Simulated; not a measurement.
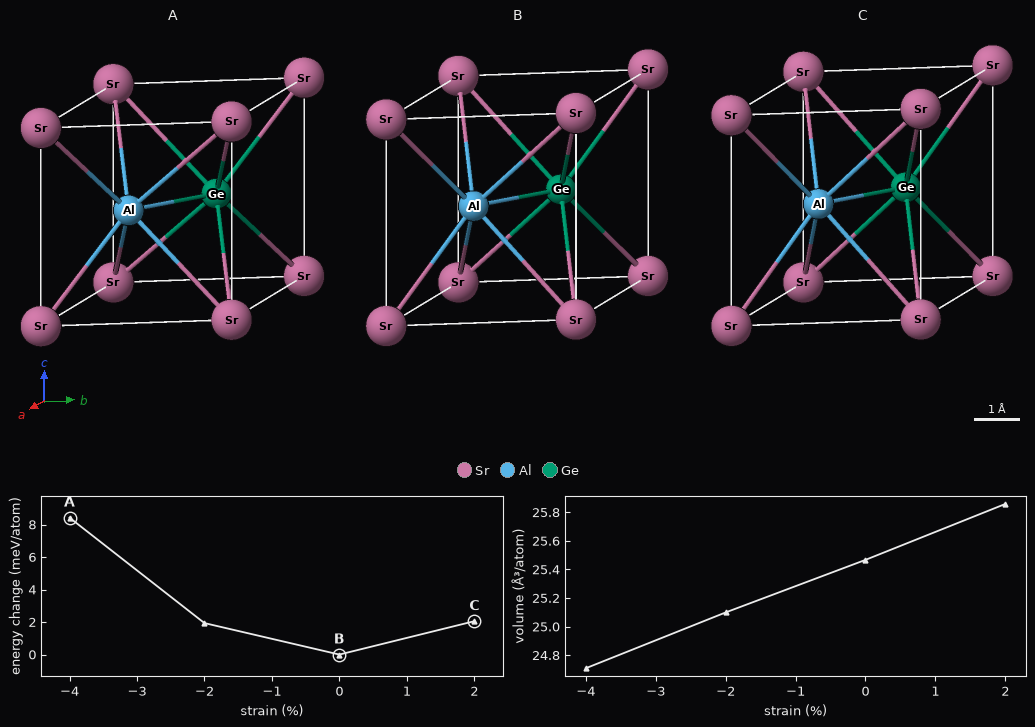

Members of a series of calculations on crystalline SrAlGe (set up in P-6m2), marked on the first curve. A ball-and-stick model of the cell of the calculation, seen slightly off an axis.

Computed with an electronic-structure code, DFT r2SCAN, scalar-relativistic, plane waves, PAW. (plane-wave cutoff 500 eV; k-point mesh 12 × 12 × 10; occupations gaussian; smearing width 0.1 eV; no spin polarisation)

Question: Describe the series.

Answer: Uniaxial strain along c; a, b and atoms relaxed. A (strain −4.0 %): energy change 8.4 meV/atom, volume 24.71 Å³ per atom. B (strain 0.0 %): energy change 0.0 meV/atom, volume 25.47 Å³ per atom. C (strain 2.0 %): energy change 2.1 meV/atom, volume 25.86 Å³ per atom. The rest compares A with C. The drawn cell changes as follows: a = b 4.319 → 4.287 Å (−0.8 %), c 4.588 → 4.875 Å (+6.2 %); the volume changes by +4.7 %. Near-neighbour distances before and after: Al–Sr 3.388 → 3.474 Å, Ge–Sr 3.388 → 3.474 Å, Al–Ge 2.494 → 2.475 Å.

Wall-clock times with 3 atoms in the input, where recorded: r2SCAN single point, 44 s; r2SCAN cell relaxation (3 runs), 2 to 2.6 min each. They ran on one thread (processor not recorded). This isn't a like-for-like benchmark. The program was a development build.
